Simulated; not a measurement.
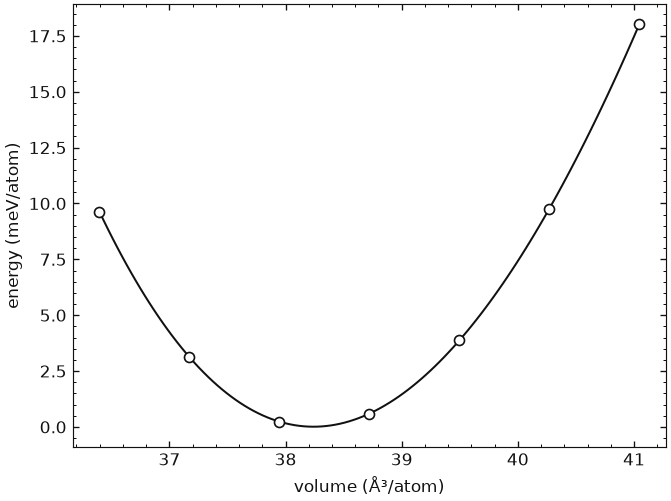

The figure shows the energy against volume for BaTe, space group Pm-3m (No. 221).

Starting cell:
```cif
data_structure
_symmetry_space_group_name_H-M 'P 1'
_symmetry_Int_Tables_number 1
_cell_length_a 4.2625
_cell_length_b 4.2625
_cell_length_c 4.2625
_cell_angle_alpha 90.000
_cell_angle_beta 90.000
_cell_angle_gamma 90.000
_cell_volume 77.44
loop_
_atom_site_label
_atom_site_type_symbol
_atom_site_fract_x
_atom_site_fract_y
_atom_site_fract_z
_atom_site_occupancy
Ba1 Ba 0.00000 0.00000 0.00000 1
Te1 Te 0.50000 0.50000 0.50000 1
```

Calculation: plane-wave DFT, no spin polarisation; energies at scaled volumes of the given cell, shape and fractions fixed, counted from the fit's minimum, third-order Birch-Murnaghan fit. Level: PBE.

- k mesh: 6×6×6
- occupations: Fermi–Dirac
- smearing width: 0.05 eV
- potentials: built-in PAW
- wave cutoff: 420 eV
- density cutoff: 1680 eV

This calculation gives: equilibrium volume 38.24 Å³/atom and bulk modulus 31.8 GPa.

Now Ba is replaced by Sr on all its sites, which gives SrTe in the same structure. The second calculation uses k mesh 7×7×7. What happens?

The equilibrium volume falls from 38.24 to 34.10 Å³/atom (−11 %) and the bulk modulus rises from 31.8 to 35.5 GPa (+12 %).

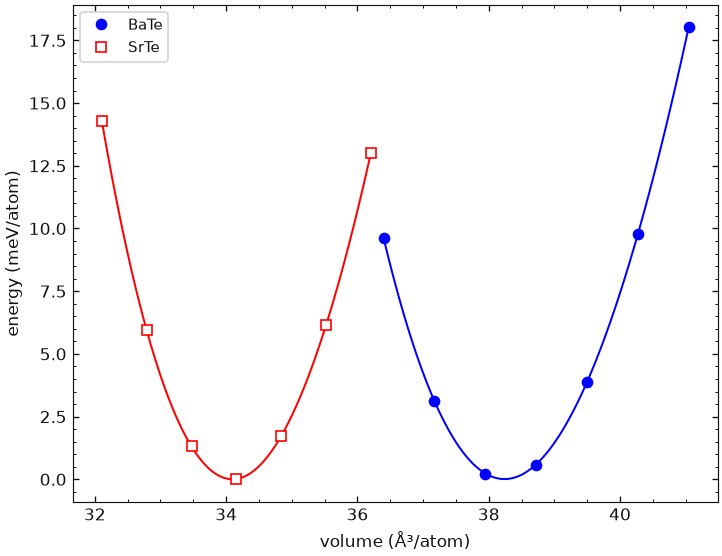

The two results together.

V0 and the bulk modulus come from third-order Birch–Murnaghan fits.

Of two timed runs behind this (PBE equation of state; inputs of 2 atoms), the shorter took 5.8 s of wall time and the longer 6.6 s, on 2 threads of Arm Neoverse V2. The hosts were shared with other jobs. The program was a development build.
